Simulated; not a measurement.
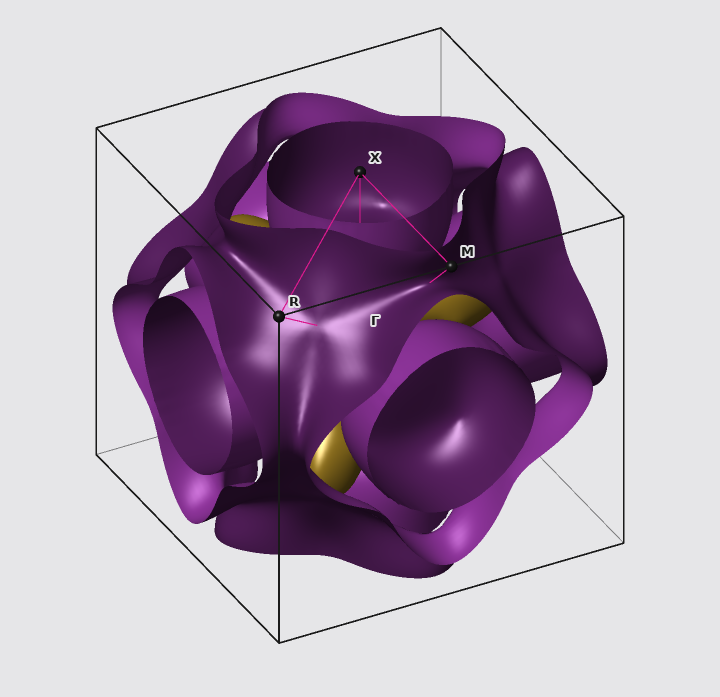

A computed Fermi surface in the first Brillouin zone. Each colour is one band. The brighter face of a sheet looks towards empty states.

Q: Which Bravais lattice has this zone?

A: Simple cubic.

Q: What do the sheets look like?

A: The yellow sheet: one hole pocket centred at Γ (8.8 % of the zone).
The pink sheet: three electron pockets centred at X (each 8.0 % of the zone) and a multiply connected open sheet, with filled and empty regions both running through the repeated zones in all directions (the band is filled at R, M and X and empty at Γ).
A pocket cut by a face of the zone is counted once with the part on the opposite face.
The shape of the surface of the pink sheet changes its kind within 0.05 eV of this level, so small parts may appear, vanish, join or separate.

The surface was computed for TiAu (space group Pm-3m, No. 221); other compounds with the same structure and electron count can look alike.

Computed with DFT PBE, scalar-relativistic, plane waves, PAW; levels and slopes on a dense k mesh at the converged density. No spin polarisation. k mesh for the levels: 34×34×34. Unrelaxed database geometry.

Spin-orbit coupling is left out; with Au it can split, shift or remove sheets. A magnetic state wasn't tried and may lie lower. Necks and pockets thinner than about two mesh steps aren't resolved, so separate pockets may in truth be joined.

Cost: the run behind this (2 atoms in its input) took 27 s of wall time on one thread of Arm Neoverse V2, with a peak memory of 0.63 GiB. Launch command: `dft run input.yaml --threads 1 --pin off --max-ram 3072MiB --backend cpu --events-out ev --progress --plain --runs-dir out`. The host was shared with other jobs. The program was a development build.
